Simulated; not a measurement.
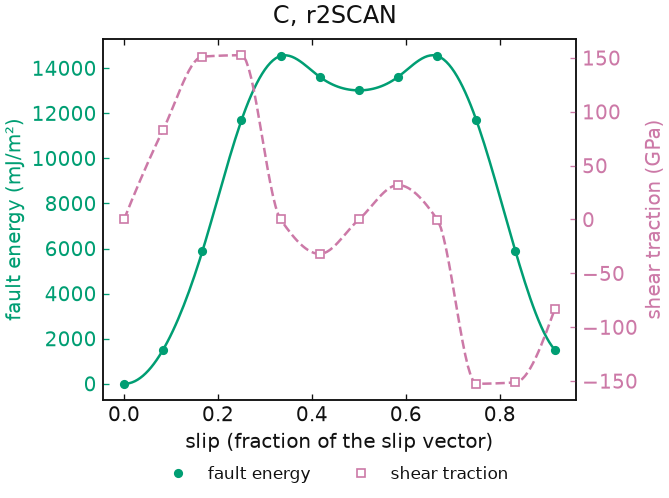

The picture above shows the fault energy and shear traction against slip for C, space group P6_3/mmc (No. 194).

Starting cell:
```xyz
16
Lattice="-2.5098 0.0000 0.0000 -1.2549 -2.1736 0.0000 0.0000 0.0000 16.5606" Properties=species:S:1:pos:R:3 pbc="T T T"
C     0.0000    0.0000   11.1199
C     0.0000    0.0000    2.8396
C    -1.2549   -2.1736   15.2601
C    -1.2549   -2.1736    6.9798
C     0.0000    0.0000   13.7210
C     0.0000    0.0000    5.4407
C    -1.2549   -2.1736    1.3006
C    -1.2549   -2.1736    9.5809
C    -1.2549   -0.7245   11.6380
C    -1.2549   -0.7245    3.3576
C    -2.5098   -1.4491   15.7781
C    -2.5098   -1.4491    7.4978
C    -1.2549   -0.7245   13.2030
C    -1.2549   -0.7245    4.9227
C    -2.5098   -1.4491    0.7825
C    -2.5098   -1.4491    9.0628
```

Method: rigid slide of a crystal across a plane by tilting cell vector c, one fault a cell, unrelaxed, by plane-wave density functional theory with PAW datasets, free energies less that of the undisturbed cell; scalar-relativistic. Level: r2SCAN, no spin polarisation.

- wave cutoff: 500 eV
- k mesh: 10×10×2
- occupations: Gaussian
- smearing width: 0.05 eV
- k shift: (0, 0, 0) (mesh steps)
- start: relaxed
- height of the cut: 0 (fraction of cell vector c)
- slip vector: (1, 1) (multiples of cell vectors a and b)

The points at slip 0.5833, 0.6667, 0.75, 0.8333 and 0.9167 follow from computed ones by symmetry.

How high is the barrier to slip, and is there a metastable fault?

The highest fault energy among the points, a lower bound to the barrier to rigid slip along this vector, is 14500 mJ/m² at slip 0.333; a local minimum of 13000 mJ/m² at slip 0.5 lies on this line, which needn't make it a metastable fault.

What does the shear traction do across the range?

It goes from 0 GPa at slip 0.0000 to −83 GPa at 0.9167, not monotonically, with a high of 152 GPa at 0.2500 and a low of −152 GPa at 0.7500.

What does the calculation give for the spacing at cut?

1.57 Å.

Limits of the calculation: gap closes along the scan on a mesh chosen for the insulator.

Timing: 7 of the runs behind this (r2SCAN single point; inputs of 16 atoms) took 4.5 to 25 s of wall time each (median 23 s), on 2 threads of virtual AMD Turin (Zen 5). Launch command: `dft run input.yaml --threads 2 --pin off --max-ram 5120MiB --backend cpu --events-out ev --progress --plain --runs-dir out`. The hosts were shared, so the times are rough. The program was a development build.
